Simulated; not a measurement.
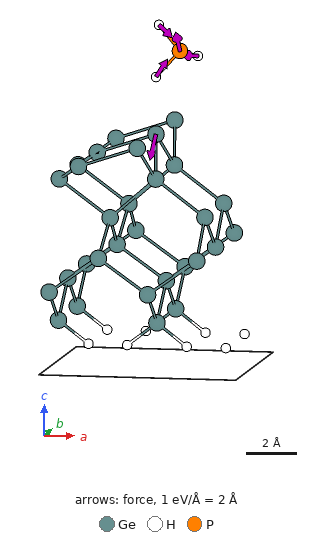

Starting geometry of a slab of composition Ge$_{24}$PH$_{11}$ (cut from the Fd-3m phase) with the computed forces as purple arrows. The picture is a ball-and-stick view of the cell of the calculation, outlined in the plane, without the vacuum (origin shifted), seen slightly off an axis.

Case: 1 PH3 a cell, tilted, over a top Ge site. The slab is the (1 0 0) face of Ge with PH3 on it. 12 atoms are held fixed.

Level of theory: DFT PBE+D3(BJ), scalar-relativistic, plane waves, PAW.

Input
```yaml
crystal:
  lattice:
    - [8.0601468097, 0.0, 0.0]
    - [0.0, 8.0601468097, 0.0]
    - [0.0, 0.0, 28.297276495]
  atoms:
    - { symbol: Ge, position: [0.5, 0.25, 0.3139293604] }
    - { symbol: Ge, position: [0.5, 0.75, 0.3139293604] }
    - { symbol: Ge, position: [0.0, 0.25, 0.3139293604] }
    - { symbol: Ge, position: [0.0, 0.75, 0.3139293604] }
    - { symbol: Ge, position: [0.5, 0.5, 0.3642821256] }
    - { symbol: Ge, position: [0.5, 0.0, 0.3642821256] }
    - { symbol: Ge, position: [0.0, 0.5, 0.3642821256] }
    - { symbol: Ge, position: [0.0, 0.0, 0.3642821256] }
    - { symbol: Ge, position: [0.75, 0.5, 0.4146348906] }
    - { symbol: Ge, position: [0.75, 0.0, 0.4146348906] }
    - { symbol: Ge, position: [0.25, 0.5, 0.4146348906] }
    - { symbol: Ge, position: [0.25, 0.0, 0.4146348906] }
    - { symbol: Ge, position: [0.7625359782, 0.75, 0.4629895254] }
    - { symbol: Ge, position: [0.7625359782, 0.25, 0.4629895254] }
    - { symbol: Ge, position: [0.2437458592, 0.75, 0.4671992089] }
    - { symbol: Ge, position: [0.2437458592, 0.25, 0.4671992089] }
    - { symbol: Ge, position: [-0.0062783403, 0.75, 0.5203396555] }
    - { symbol: Ge, position: [-0.0062783403, 0.25, 0.5203396555] }
    - { symbol: Ge, position: [0.5042440431, 0.75, 0.5168372208] }
    - { symbol: Ge, position: [0.5042440431, 0.25, 0.5168372208] }
    - { symbol: Ge, position: [0.9475805409, 0.0, 0.5743101707] }
    - { symbol: Ge, position: [0.9475805409, 0.5, 0.5743101707] }
    - { symbol: Ge, position: [0.6490232337, 0.0, 0.5458208657] }
    - { symbol: Ge, position: [0.6490232337, 0.5, 0.5458208657] }
    - { symbol: H, position: [0.3498501314, 0.25, 0.28037158] }
    - { symbol: H, position: [0.3498501314, 0.75, 0.28037158] }
    - { symbol: H, position: [0.8486552874, 0.25, 0.2808608183] }
    - { symbol: H, position: [0.8486552874, 0.75, 0.2808608183] }
    - { symbol: H, position: [0.6523907801, 0.25, 0.2812426492] }
    - { symbol: H, position: [0.6523907801, 0.75, 0.2812426492] }
    - { symbol: H, position: [0.1511611581, 0.25, 0.2807365154] }
    - { symbol: H, position: [0.1511611581, 0.75, 0.2807365154] }
    - { symbol: P, position: [1.0677435771, 0.0075131487, 0.6945019496] }
    - { symbol: H, position: [1.1279047929, 0.170790158, 0.6811190363] }
    - { symbol: H, position: [0.9475805409, 0.0, 0.6562968595] }
    - { symbol: H, position: [0.9488477681, 0.0723498787, 0.7283780013] }
basis:
  ecutwfc: 420
kpoints:
  mp_grid: { grid: [3, 3, 1] }
hamiltonian:
  xc: pbe
  dispersion: d3bj
scf:
  occupations: { method: gaussian, width: 0.1 }
output:
  forces: true
  eigenvalues: true
  write_density: true
  write_potential: true
  elf: true
  volumetric_format: npy
relax:
  adjacent_minimum: "off"
  f_tol: 0.04
  max_steps: 100
  constraints: [{ sites: [0, 1, 2, 3, 4, 5, 6, 7, 8, 9, 10, 11] }]
efield:
  axis: 3
  dipole_correction: true
  ramp_width: 0.04
```

Launched with:
```bash
dft run input.yaml --threads 8 --pin off --max-ram 20480MiB --backend cpu --events-out ev --progress --plain --runs-dir out
```

Q: What follows when this structure is relaxed?

A: It isn't relaxed: the largest force vector, on Ge21, is 0.56 eV/Å. The final displacements have little in common with the starting forces (cosine between the two patterns 0.30). The atom that moves furthest is H35 (0.75 Å at 25° to the normal (+c side)). By element the largest moves are H 0.75 Å, P 0.71 Å, Ge 0.02 Å. The cell doesn't change. Near-neighbour distances that change, for instance: P33–H34 1.453 → 1.432 Å, Ge13–Ge19 2.580 → 2.585 Å, Ge21–Ge23 2.538 → 2.532 Å, Ge17–Ge21 2.556 → 2.551 Å. Over 6 accepted moves (7 points after the start) the energy falls by 0.147 eV per cell of the calculation. The largest force component left free by the constraints goes from 0.55 to 0.026 eV/Å. The line search rejected the trial step at point 3 of the run, counted from 0. Cost: 7.1 min on 8 threads of Intel(R) Xeon(R) Platinum 8259CL CPU @ 2.50GHz (Skylake/Cascade Lake), on a shared host, peak memory 7.5 GiB.

Limits of the set-up: the periodic images lie only 8.1 Å apart, so the values are limited by the cell's size.
